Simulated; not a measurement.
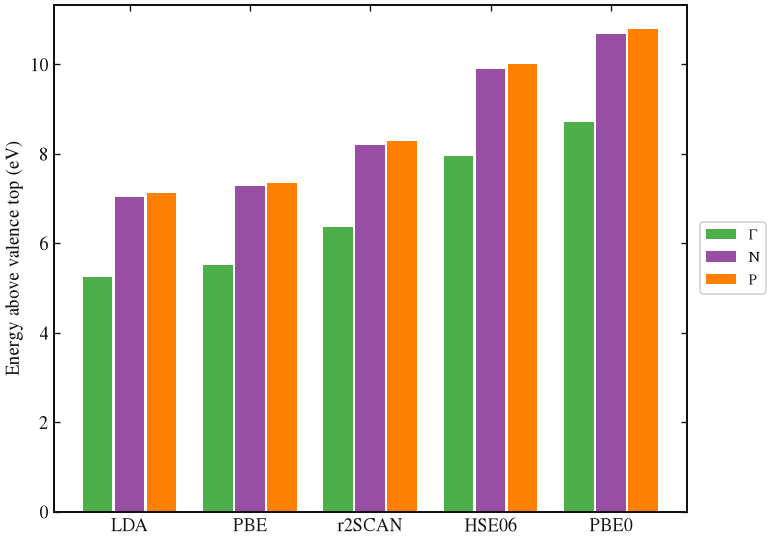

Lowest conduction level at each named k point, counted from the valence-band top at H, by several methods on one cell of GeF4, space group I-43m (No. 217), 5 atoms in the primitive cell, relaxed with r2SCAN+rVV10; cubic a = 5.270 Å. All runs are without spin-orbit coupling and carry no moments. The cell is at 6 GPa in PBE.

Does HSE06 shift these levels rigidly from PBE?

The shifts are +2.43 eV at Γ, +2.62 eV at N and +2.65 eV at P, and at points that aren't plotted +2.82 eV (H): over the named points that both runs hold, a spread of 0.39 eV on a mean of 2.63 eV, so one shift describes them only roughly.

How do the methods rank at Γ?

From low to high: LDA 5.25, PBE 5.51, r2SCAN 6.37, HSE06 7.94, PBE0 8.72 eV.

Do the methods agree on which of these conduction levels is lowest?

Yes: all put it at Γ.

```csv
method,program,Γ (eV),N (eV),P (eV)
LDA,unnamed code,5.25,7.04,7.12
PBE,unnamed code,5.51,7.27,7.35
r2SCAN,unnamed code,6.37,8.20,8.29
HSE06,unnamed code,7.94,9.89,10.00
PBE0,unnamed code,8.72,10.68,10.79
```

Settings. LDA: built-in PAW set, 8×8×8 k mesh, 420 eV cutoff, fixed occupations. PBE: built-in PAW set, 8×8×8 k mesh, 420 eV cutoff, Fermi-Dirac smearing of 0.02 eV. r2SCAN: built-in PAW set, 8×8×8 k mesh, 500 eV cutoff, fixed occupations. HSE06: built-in PAW set, 4×4×4 k mesh, 420 eV cutoff, fixed occupations. PBE0: built-in PAW set, 4×4×4 k mesh, 420 eV cutoff, fixed occupations.

These are five of the 7 methods that were run on this cell. LDA, r2SCAN, HSE06 and PBE0: the PAW data sets were made with another functional. LDA, GGA and most meta-GGA functionals understate gaps. HSE06 and PBE0: the k mesh is coarse, so the values aren't converged, least of all with exact exchange.

Wall time of the runs with 5 atoms in the input: LDA single point, 3.1 s on 2 threads; PBE band structure, 4.8 s on 2 threads; r2SCAN single point, 6.9 s on 2 threads; HSE06 single point, 13 s on one NVIDIA H100 GPU, with 2 threads; PBE0 single point, 15 s on one NVIDIA H100 GPU, with 2 threads. They ran on 2 threads of AMD EPYC 7R13 (Zen 3), plus one NVIDIA H100 GPU for 2 of the runs. The times give a sense of scale, and aren't a controlled comparison. The hosts were shared, so the times are rough. The program was a development build.
